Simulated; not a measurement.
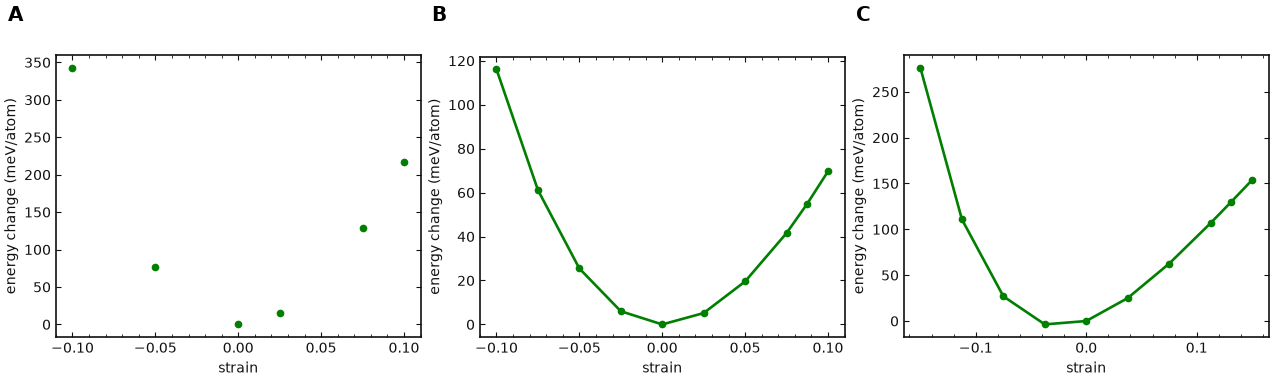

Each panel shows the energy change against strain for one of these solids: Al₂Cu, Fm-3m (No. 225), 15.7 Å³/atom, strain pattern [0, 0, 1, 0, 0, 0]; MgO, Fm-3m (No. 225), 9.7 Å³/atom, strain pattern [1, 0, 0, 0, 0, 0]; W, Im-3m (No. 229), 15.9 Å³/atom, strain pattern [0, 1, 0, 0, 0, 0].

Computed with an electronic-structure code: homogeneous strain of a crystal along one Voigt pattern with engineering shear, fractional coordinates fixed, by plane-wave density functional theory with PAW datasets, free energies less that of the undisturbed cell, pressure positive in compression; scalar-relativistic. Level: r2SCAN, no spin polarisation.

Q: Match the panels to the solids.

A: A is W (energy change from 0 meV/atom to 342 meV/atom); B is Al₂Cu (energy change from 0 meV/atom to 116 meV/atom); C is MgO (energy change from −4 meV/atom to 276 meV/atom).

For MgO, limits of the calculation: reference crystal is not relaxed.

Timing: 26 of the runs behind this (r2SCAN single point) took 2.5 to 79 s of wall time each (median 24 s), on one thread of Intel Xeon at 2.5 GHz (Skylake/Cascade Lake) or Intel Xeon at 2.7 GHz. The hosts were shared with other jobs. The program was a development build.
